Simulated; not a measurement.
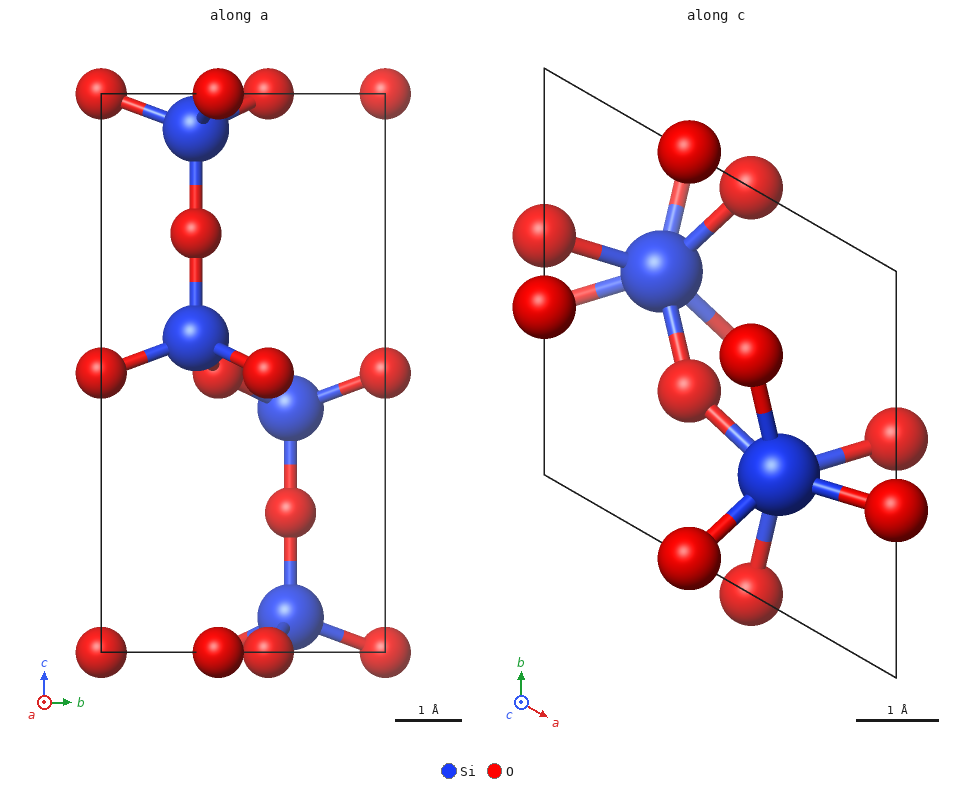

Ball-and-stick drawing of the structure, looking along the a axis and along the c axis. The lines enclose the conventional unit cell; boundary atoms appear with their images.

SiO₂, space group P6_322 (No. 182), a = 5.02 Å, b = 5.02 Å, c = 8.54 Å, α = 90.00°, β = 90.00°, γ = 120.00°.

Results below were computed with DFT LDA, scalar-relativistic, plane waves, PAW; the settings were 420 eV cutoff, a 6×6×4 grid in reciprocal space, Gaussian smearing of 0.02 eV, no spin polarisation.

Question: Metal or not?

Answer: An insulator at this level, with a gap of 5.41 eV.

Question: What is the computed pressure?

Answer: The computed pressure is 0.0 GPa, close to zero.

Starting structure: a structure listed in the Materials Project. Earlier steps of the study, as a rule a relaxation of our own, may have changed the cell and positions, so they can lie some per cent off the listed ones. A calculation with the program used it as input.

A run of the calculation behind this (12 atoms in its input, 3 SCF iterations) took 34 s of wall time on 2 threads of Arm Neoverse V1, with a peak memory of 0.44 GiB. The host was shared with other jobs. The program was a development build.
